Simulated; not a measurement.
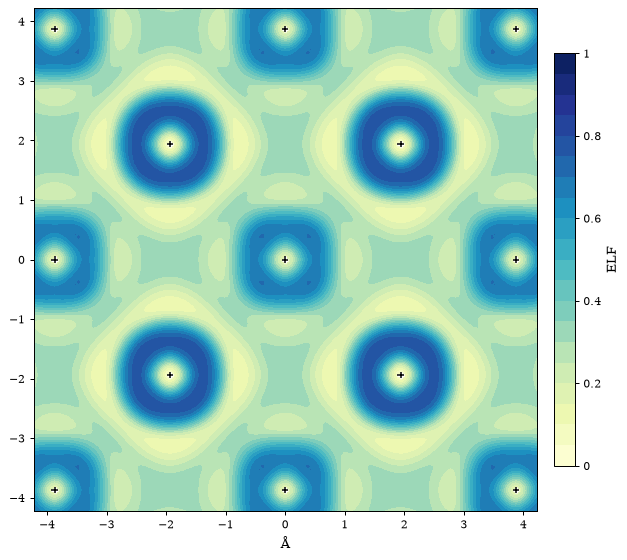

The ELF on a plane through atoms (crosses mark nuclei in the plane).

Level of theory: Kohn-Sham DFT of a periodic cell, r2SCAN, built-in PAW.

Candidates:
A. Al2O3, a = 9.67 Å, b = 5.51 Å, c = 4.93 Å, α = 90.00°, β = 90.00°, γ = 90.00°. Space group Cmc2₁; a cell that goes back to a database of computed crystals (as listed there, or changed since), not necessarily the ambient phase.
B. SiO2, a = 4.98 Å, b = 4.98 Å, c = 6.92 Å, α = 90.00°, β = 90.00°, γ = 90.00°. Space group P4₃2₁2; a cell that goes back to a database of computed crystals (as listed there, or changed since), not necessarily the ambient phase.
C. NbRu3, a = 3.87 Å, b = 3.87 Å, c = 3.87 Å, α = 90.00°, β = 90.00°, γ = 90.00°. Space group Pm-3m; a cell that goes back to a database of computed crystals (as listed there, or changed since), not necessarily the ambient phase.

Which candidate gave the map?

Candidate C: NbRu3 on the (010) plane of the conventional cell, which holds Ru and Nb. Nb–Ru (2.74 Å): the ELF is about 0.30 at the midpoint: no localised pair shows between them.

Time and hardware: 3 timed runs behind this (r2SCAN cell relaxation; inputs of 4 to 12 atoms) took 3.9 to 31 s of wall time each, on 2 to 4 threads of AMD EPYC 9R45 (Zen 5) or Intel Xeon 6975P-C (Granite Rapids). The hosts were shared, so the times are rough. The program was a development build.
